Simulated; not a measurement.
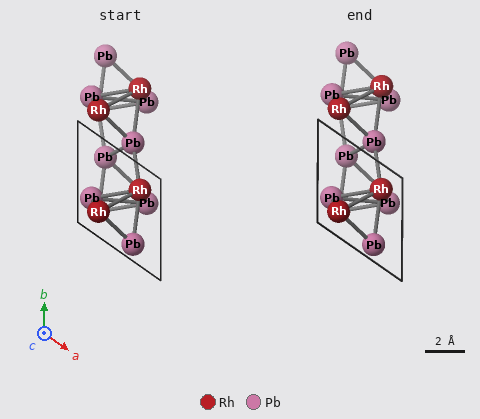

The structure of crystalline RhPb₂ (a generated structure, set up in I4/mcm) before (left) and after (right) a relaxation, at one scale.

The picture is a ball-and-stick view of the cell of the calculation, repeated 1 × 2 × 1 with one cell outlined, seen along the c axis.

Case: Co → Rh, Sn → Pb on all its sites, cell and atoms relaxed.

Theory: DFT PBEsol, scalar-relativistic, plane waves, PAW.

The input:
```yaml
crystal:
  lattice:
    - [-3.2961406509, 3.2961406509, 2.8331515496]
    - [3.2961406509, -3.2961406509, 2.8331515496]
    - [3.2961406509, 3.2961406509, -2.8331515496]
  atoms:
    - { symbol: Rh, position: [0.25, 0.25, 0.0] }
    - { symbol: Rh, position: [0.75, 0.75, 0.0] }
    - { symbol: Pb, position: [0.6663276326, 0.1663276326, 0.8326552652] }
    - { symbol: Pb, position: [0.1663276326, 0.3336723674, 0.5] }
    - { symbol: Pb, position: [0.3336723674, 0.8336723674, 0.1673447348] }
    - { symbol: Pb, position: [0.8336723674, 0.6663276326, 0.5] }
basis:
  ecutwfc: 420
kpoints:
  mp_grid: { grid: [8, 8, 8] }
hamiltonian:
  xc: pbesol
scf:
  occupations: { method: gaussian, width: 0.1 }
output:
  forces: true
  stress: true
  eigenvalues: true
relax:
  adjacent_minimum: "off"
  f_tol: 0.01
  max_steps: 60
  cell: { stress_tol: 0.1 }
```

Launched with:
```bash
dft run input.yaml --threads 1 --pin off --max-ram 2560MiB --backend cpu --events-out ev --progress --plain --runs-dir out
```

### Describe what moved and what it gained.

After 2 accepted moves (4 points after the start) the energy has fallen by 0.126 eV per cell of the calculation. Largest force component: 0.17 eV/Å at the start, 0.00039 eV/Å at the end. The pressure goes from 6.08 to 0.00 GPa. The line search rejected the trial step at point 1 of the run. At 1 point the geometry stayed and the basis and grid were re-selected for the new cell (energy shift of 1.4 meV per cell of the calculation at most each time). The largest moves relative to the cell, 0.011 Å, are those of Pb3, Pb4, Pb5 and Pb6. Pb4 goes along [−1 1 0]. Rh stays in place. The drawn cell changes as follows: a = b = c 5.455 → 5.545 Å (+1.7 %), α 105.6° → 105.9°, β 105.6° → 105.9°, γ 117.4° → 116.8°; the volume changes by +5.3 %. Near-neighbour distances that change, for instance: Pb3–Pb5 3.234 → 3.317 Å, Rh1–Rh2 2.833 → 2.904 Å, Rh1–Pb3 2.837 → 2.886 Å, Pb3–Pb5 (another image) 3.101 → 3.121 Å. The space group stays I4/mcm (No. 140). The run took 2.3 min on 1 thread of Arm Neoverse V1 (shared host), peak memory 0.59 GiB.
